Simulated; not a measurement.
System: CsCdCl₃, space group Pm-3m (No. 221).

Structure:
```xyz
5
Lattice="5.2000 0.0000 0.0000 0.0000 5.2000 0.0000 0.0000 0.0000 5.2000" Properties=species:S:1:pos:R:3 pbc="T T T"
Cs    0.0000    0.0000    0.0000
Cd    2.6000    2.6000    2.6000
Cl    0.0000    2.6000    2.6000
Cl    2.6000    0.0000    2.6000
Cl    2.6000    2.6000    0.0000
```

Calculation: all atoms of one element of a crystal moved along a line, all else fixed, by plane-wave density functional theory with PAW datasets, free energies less that of the undisturbed cell; scalar-relativistic. Level: LDA, no spin polarisation.

wave cutoff 420 eV; k mesh 6×6×6; occupations Gaussian; smearing width 0.05 eV; k shift (0, 0, 0) (mesh steps); start as given; moved element Cl; direction (1, 0, 0) (Cartesian unit vector).

The points at displacement −0.075, −0.025, 0.05 and 0.1 follow from computed ones by symmetry.

Describe the result: the energy change against displacement. The displacement takes the values −0.1000, −0.0750, −0.0500, −0.0250, 0.0000, 0.0250, 0.0500, 0.0625, 0.0750, 0.0875, 0.1000 Å.

The energy rises on both sides of the starting structure, which is therefore a minimum along this path. The energy change is 0.0172 eV/cell at displacement −0.1000 Å and 0.0172 eV/cell at 0.1000 Å; the lowest computed point is at displacement 0.0000 Å (0.0000 eV/cell). The harmonic force constant k (E = k x²/2 near the start) is 3.32 eV/Å².

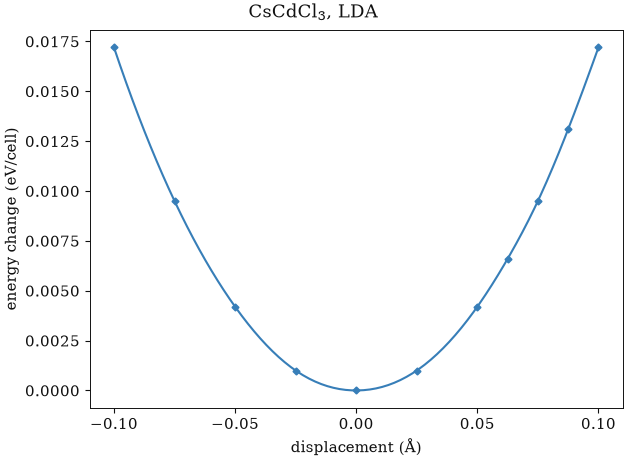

Limits of the calculation: reference crystal is not relaxed.

Timing: 7 of the runs behind this (LDA single point; inputs of 5 atoms) took 5.4 to 13 s of wall time each (median 13 s), on one thread of Arm Neoverse V1 (where recorded). Some hosts were shared with other jobs. The program was a development build.
